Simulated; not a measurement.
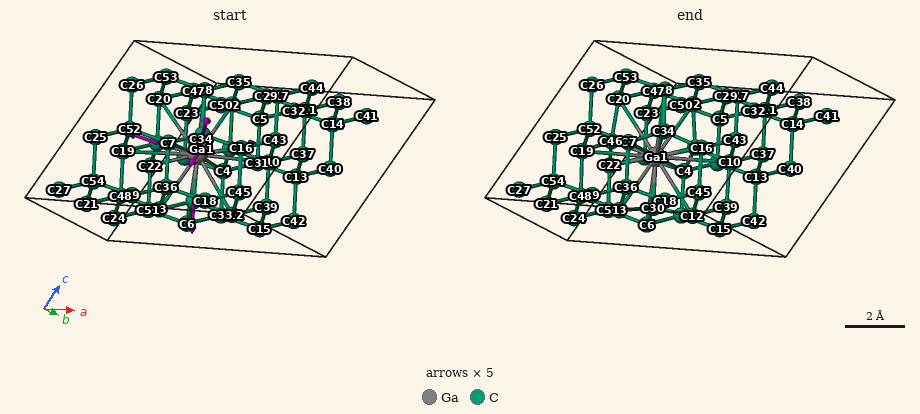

The structure of a defect cell of composition GaC53 before (left) and after (right) a relaxation, at one scale. The purple arrows give the displacements, 5 times their true length.

The picture is a ball-and-stick view of the cell of the calculation (origin shifted), seen from a free direction.

The calculation used DFT, PBE, plane-wave PAW, default files, scalar-relativistic. (plane-wave cutoff 420 eV; k-point mesh 3 × 3 × 3; occupations fermi dirac; smearing width 0.01 eV; collinear spin; atoms relaxed in a fixed cell; force threshold 0.03 eV/Å; at most 40 steps)

> What changed between the two?

Over 5 geometry steps the energy falls by 8.000 eV per cell of the calculation. Largest force component: 16 eV/Å at the start, 0.011 eV/Å at the end. The largest moves, 0.24 Å, are those of C atoms. Largest moves by element: C 0.24 Å, Ga 0.12 Å. The cell stays as it was. Some distances before and after: C–Ga 1.448 → 1.778 Å, C–Ga 1.549 → 1.780 Å, C–Ga 2.402 → 2.551 Å, C–Ga 1.644 → 1.778 Å. Bond angles that change, for instance: Ga–C–C 113.3° → 102.1°, Ga–C–C 111.9° → 102.1°, Ga–C–C 110.8° → 102.1°. The program noted that the starting moments weren't kept. The run may lie on a higher electronic state than the lowest, so the end point isn't shown to be the ground-state structure. Cost: 5.9 min on 4 threads of Arm Neoverse V2 (shared host), peak memory 2 GiB.

Limits of the set-up: the periodic images lie only 7.6 Å apart, so the values are limited by the cell's size.
